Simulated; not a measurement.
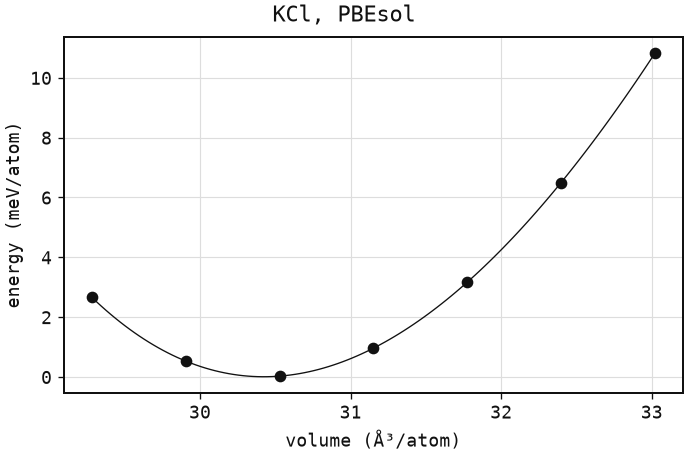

Plotted: energy against volume for KCl, space group Fm-3m (No. 225).

Structure:
```
K Cl
1.0
     0.00000    3.14647    3.14647
     3.14647    0.00000    3.14647
     3.14647    3.14647    0.00000
K Cl
1 1
Direct
  0.00000 0.00000 0.00000
  0.50000 0.50000 0.50000
```

Method: all-electron LAPW DFT, no spin polarisation; energies at scaled volumes of the given cell, shape and fractions fixed, counted from the fit's minimum, third-order Birch-Murnaghan fit. Level: PBEsol.

k mesh 7×7×7; occupations Fermi–Dirac; smearing width 0.05 eV; potentials all electron LAPW, scalar relativistic; program settings basis error eV/atom 0.0005.

This calculation gives: equilibrium volume 30.42 Å³/atom and bulk modulus 18.4 GPa.

Now Cl is replaced by Br on all its sites, which gives KBr in the same structure. What happens?

The equilibrium volume rises from 30.42 to 35.12 Å³/atom (+15 %) and the bulk modulus falls from 18.4 to 15.4 GPa (−16 %).

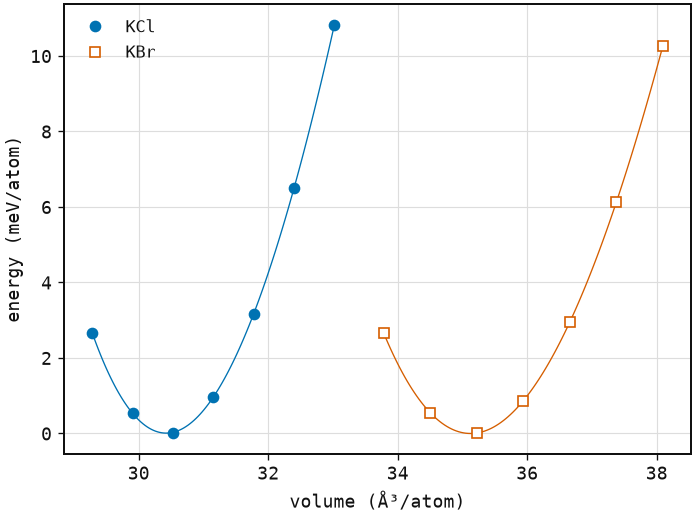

The two results together.

V0 and the bulk modulus come from third-order Birch–Murnaghan fits.

Time and hardware: of two timed runs behind this (PBEsol equation of state; inputs of 2 atoms), the shorter needed 25 s of wall time and the longer 34 s, on one thread of Arm Neoverse V1 or Intel Xeon Platinum 8259CL (Skylake/Cascade Lake). The hosts were shared, so the times are rough. The program was a development build.
